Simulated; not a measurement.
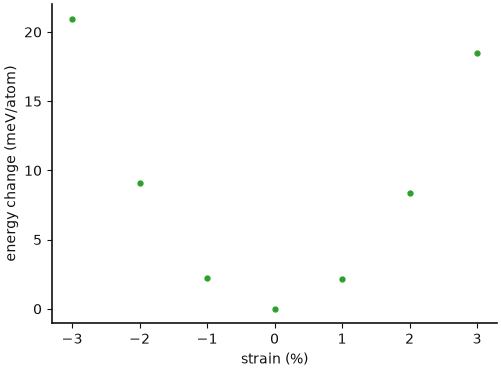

Plotted: energy change against strain for ZrS₂, space group P-3m1 (No. 164).

Cell as given: a = 3.685 Å, b = 3.685 Å, c = 6.758 Å, α = 90.00°, β = 90.00°, γ = 120.00°; 3 atoms.

How it was computed, with an electronic-structure code: energy, stress and cell of a relaxed crystal along a series of strains, atoms and what the cell freedom names relaxed within the symmetry; plane waves with PAW datasets, Γ-centred k mesh; energies extrapolated to zero smearing. Level: PBE, no spin polarisation.

wave cutoff 420 eV; k mesh 12×12×4; occupations Gaussian; smearing width 0.02 eV; strain kind biaxial in the ab plane; cell freedom length and tilt of c free.

Is the given structure stable along this path?

Answer. Yes: the energy rises on both sides of the starting structure, which is therefore a minimum along this path.

Caveats: weakly bound, no dispersion correction.

Wall times with 3 atoms in the input: PBE single point, 2.9 s; PBE cell relaxation (6 runs), 13 to 25 s each. They ran on one thread of Intel Xeon Platinum 8488C (Sapphire Rapids). Each time covers all that its run computed. The hosts were shared, so the times are rough. The program was a development build.
